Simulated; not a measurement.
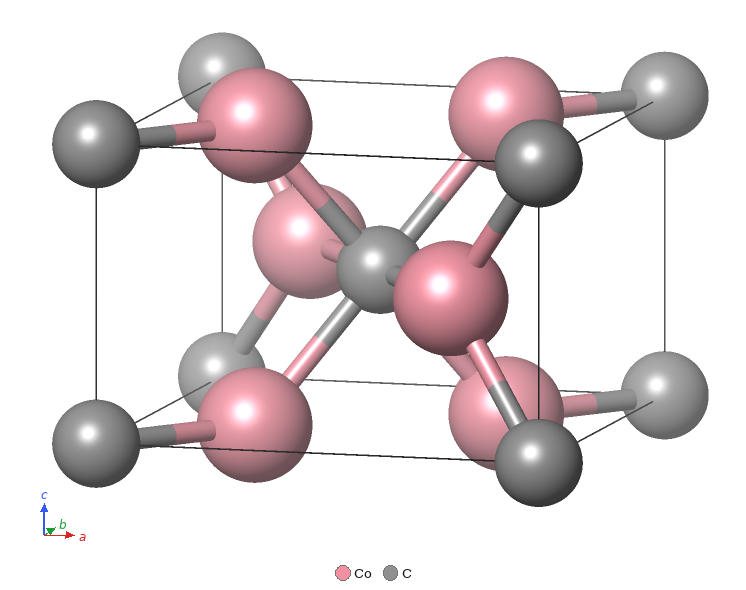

Crystal structure, ball-and-stick style, seen slightly off an axis. The wireframe shows the conventional unit cell.

Unit-cell dimensions: a = 4.359 Å, b = 4.363 Å, c = 2.872 Å, α = 90.00°, β = 90.00°, γ = 90.00°.

Connected in the drawing: C–Co up to 2.39 Å (cut-off distances).

**What composition does the cell have?**

Co2C. The cell holds 4 Co, 2 C, counting shared atoms by their share.

**What space-group symmetry does the structure have?**

Pnnm (No. 58), with Co on 4g and C on 2a.

**Describe the coordination of Co.**

Three C at about 1.9 Å. Some metal-metal contacts may not be counted.

**Which atoms are bonded to C?**

Each C has six Co in a distorted octahedral arrangement at about 1.9 Å.

The cell started as a structure as deposited in the Crystallography Open Database. What is shown is the relaxed result from DFT PBE, scalar-relativistic, plane waves, PAW.

Time and hardware: the PBE cell relaxation behind this (6 atoms in its input) took 4.7 min (wall time) on 2 threads (processor not recorded). The program was a development build.
